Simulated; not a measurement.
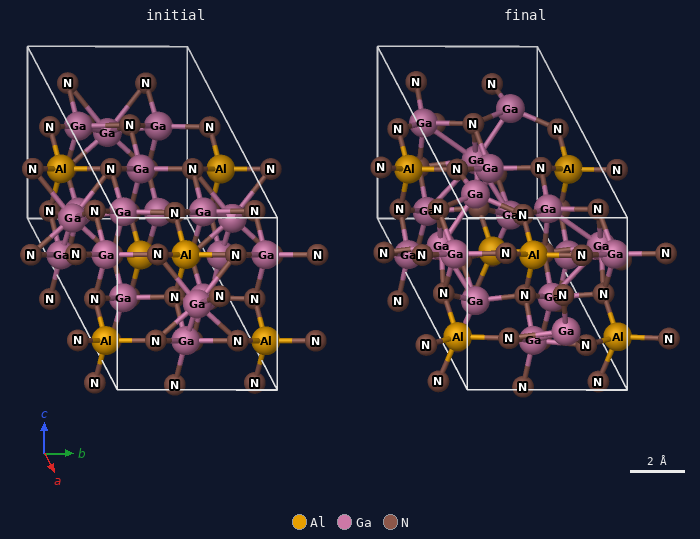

The structure of a defect cell of composition Al₂Ga₇N₈ before (left) and after (right) a relaxation, at one scale.

Style: ball-and-stick. Shown: the conventional cell (2 times the calculation's cell) (origin shifted), from a free direction. Lengths and directions refer to the drawn axes.

Case: Ga interstitial, charge +0, atoms relaxed.

Method: DFT PBE, scalar-relativistic, plane waves, PAW. Settings: plane-wave cutoff 420 eV; k-point mesh 2 × 2 × 2; occupations gaussian; smearing width 0.02 eV; collinear spin; atoms relaxed in a fixed cell; force threshold 0.02 eV/Å; at most 60 steps.

Describe what moved and what it gained.

The energy falls by 6.626 eV per cell of the calculation in 26 accepted moves (29 points after the start). Largest force component: 12 eV/Å at the start, 0.01 eV/Å at the end. The line search rejected the trial steps at points 11, 17, 24 of the run, counted from 0. The largest move is that of a Ga atom, 1.45 Å along [2 1 −1]. Largest moves by element: Ga 1.45 Å, N 0.34 Å, Al 0.21 Å. The cell doesn't change. Near-neighbour distances that change, for instance: Ga–N 3.752 → 2.142 Å, Al–Ga 2.159 → 3.619 Å, Ga–N 2.265 → 3.615 Å, Ga–N 2.407 → 3.659 Å. New near contacts form: Ga–Ga (3.53 → 2.45 Å), Ga–N (3.75 → 2.14 Å). Among the angles between lasting bonds that change: N–Ga–Ga 172.0° → 100.4°, N–Ga–N 95.7° → 149.4°, N–Ga–Ga 173.9° → 125.0°. The program noted that the starting moments weren't kept. The run may lie on a higher electronic state than the lowest, so the end point isn't shown to be the ground-state structure.

Limits of the set-up: the k-point mesh may be coarse for a cell with partly filled bands; the periodic images lie only 6.4 Å apart, so the values are limited by the cell's size.

Time and hardware: the PBE relaxation behind this (17 atoms in its input) took 3.7 min of wall time on 4 threads of Arm Neoverse V1, with a peak memory of 1.2 GiB. The command was `dft run input.yaml --threads 4 --pin off --max-ram 10240MiB --backend cpu --events-out ev --progress --plain --runs-dir out`. The host was shared, and the program was a development build.
